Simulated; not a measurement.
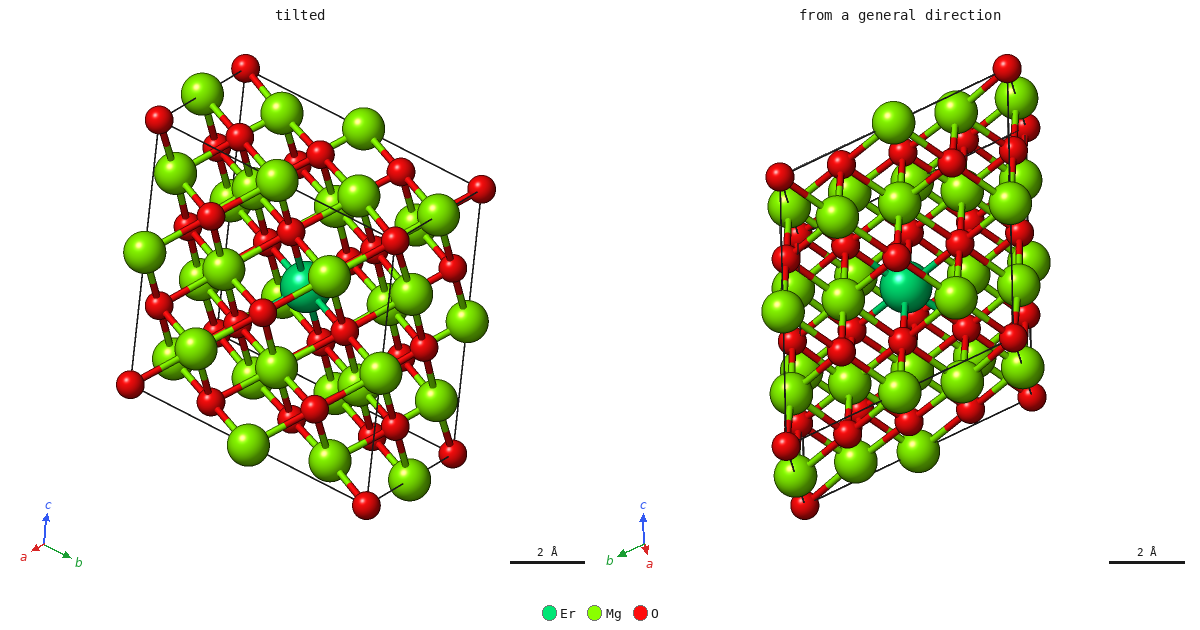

View slightly off an axis and from a general direction, drawn as a ball-and-stick model. The frame is the supercell; atoms at its boundary are shown with their periodic copies. The host is MgO, in a cell of 32 sites, and the cell carries a charge of +1.

Q: Name the defect and give its surroundings.

A: Erbium on a magnesium site (a substitutional impurity). It is bonded to six O in an octahedral arrangement at about 2.2 Å.

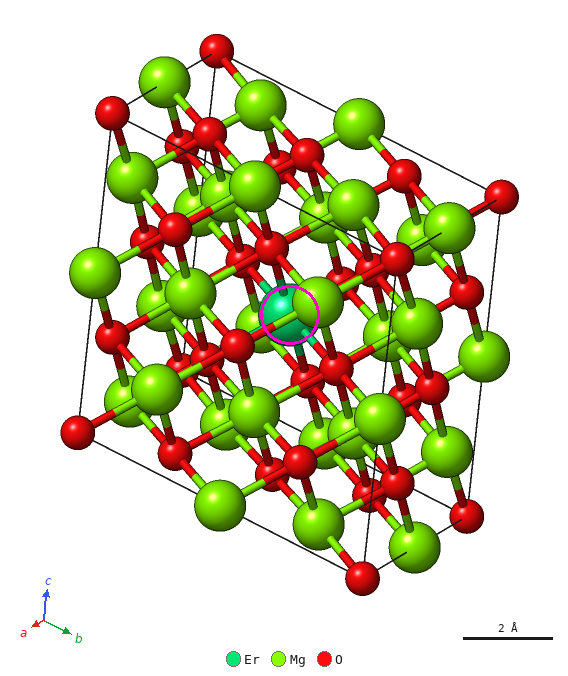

The same cell with a ring at the defect's site.

The atoms were relaxed in the host's cell with DFT PBEsol, scalar-relativistic, plane waves, PAW.

Cost: the PBEsol relaxation behind this (32 atoms in its input) took 21 s of wall time on 8 threads of Arm Neoverse V2, with a peak memory of 1.2 GiB. The machine was shared, so the time is rough. The program was a development build.
